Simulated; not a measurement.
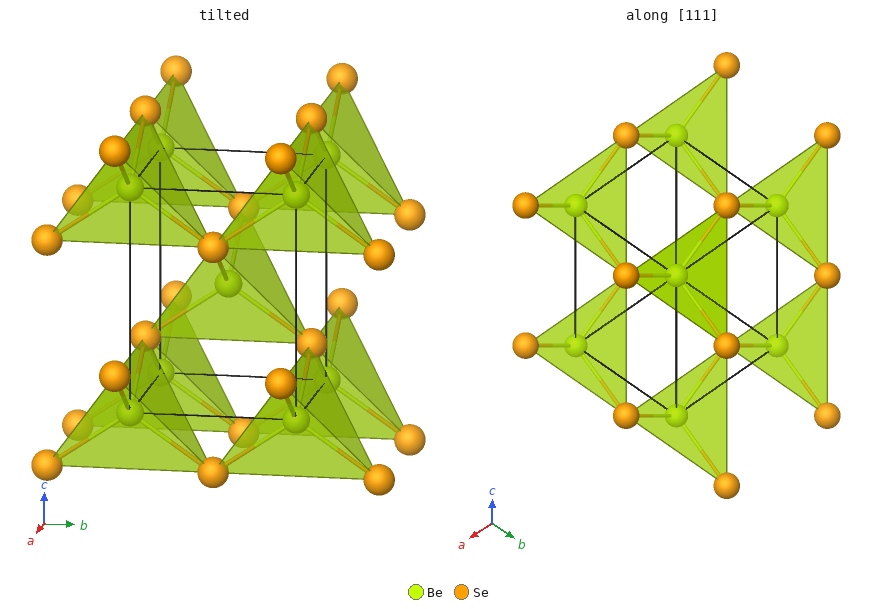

This polyhedral model is shown slightly off an axis and along [111]. The lines enclose the conventional unit cell; boundary atoms appear with their images. A few atoms beyond the faces are included. Cell: a = 3.693 Å, b = 3.693 Å, c = 5.070 Å, α = 90.00°, β = 90.00°, γ = 90.00°.

In words:

- Chemical formula BeSe.
- The symmetry is that of I-4m2 (No. 119), on a body-centred tetragonal lattice.
- In the cell are 2 Be, 2 Se, which makes 2 formula units.
- The polyhedra are BeSe4 tetrahedra; they share corners.
- Each Be atom has four Se in a tetrahedral arrangement at about 2.2 Å around it. Around each Se lie four Be in a tetrahedral arrangement at about 2.2 Å.
- The bonds build a three-dimensional framework.

Its origin is a structure as deposited in the Crystallography Open Database. The cell was then strained or its atoms displaced on purpose. An electronic-structure calculation with the program was run on it.

The run behind this (2 atoms in its input) took 7.2 s of wall time on one thread of Arm Neoverse V1, with a peak memory of 0.42 GiB. The host was shared, so the time is rough. The program was a development build.
